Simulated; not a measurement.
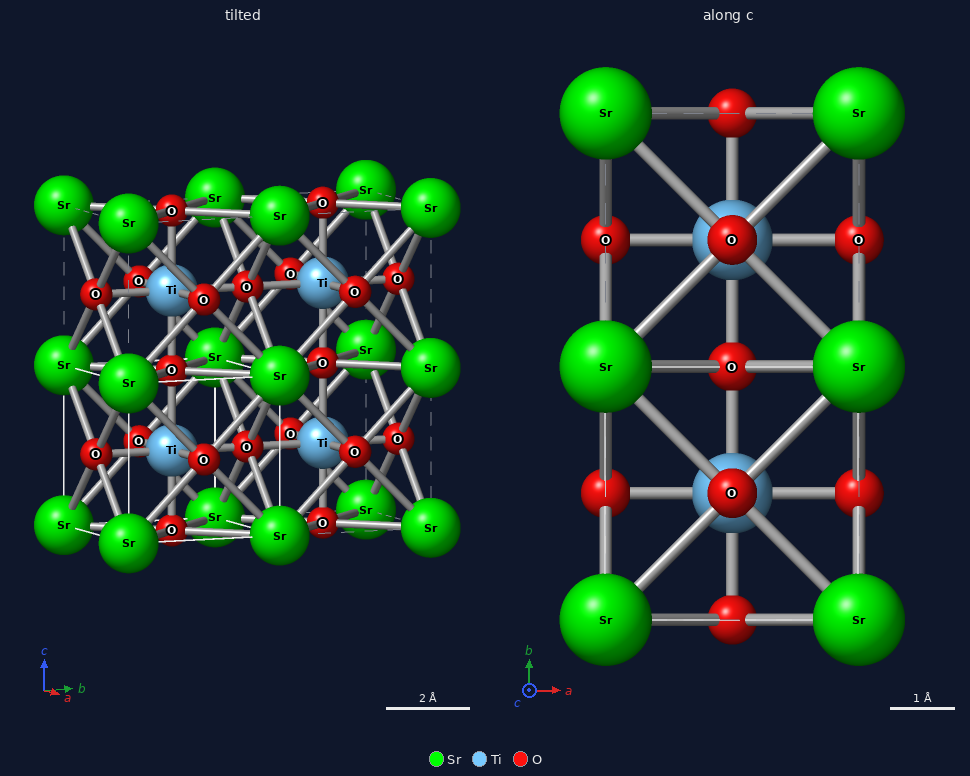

Ball-and-stick model, viewed slightly off an axis and along the c axis. The unit cell (solid box) is repeated to 1×2×2 cells. Cell: a = 3.983 Å, b = 3.983 Å, c = 3.905 Å, α = 90.00°, β = 90.00°, γ = 90.00°.

Notes on the structure:

The stoichiometry is SrTiO3. Strictly the space group is P4/mmm (No. 123, within 0.01 Å). It is a distorted form of a primitive cubic structure, space group Pm-3m (No. 221) within 0.25 Å: cubic perovskite. With Z = 1, the cell contains 1 Sr, 1 Ti, 3 O. Each Sr has twelve O in a cuboctahedral arrangement at about 2.8 Å. Each Ti is bonded to six O in an octahedral arrangement at about 2.0 Å. O bonds to four Sr and two Ti in a distorted octahedral arrangement (about 2.8 Å to Sr, 2.0 Å to Ti). The bonds build a three-dimensional framework.

The model was built from a structure as deposited in the Crystallography Open Database. The cell was then strained or its atoms displaced on purpose. It was run through an electronic-structure code as a DFT input.

At this level of theory the cell isn't at rest (stretched, at -8 GPa), so its distances can differ from those at equilibrium, the more so the softer the solid.

Time and hardware: the run behind this (5 atoms in its input) took 47 s of wall time on 2 threads of Arm Neoverse V1, with a peak memory of 0.62 GiB. The command was `dft run input.yaml --threads 2 --pin off --max-ram 8192MiB --backend cpu --events-out ev --progress --plain --runs-dir out`. The host was shared, so the time is rough. The program was a development build.
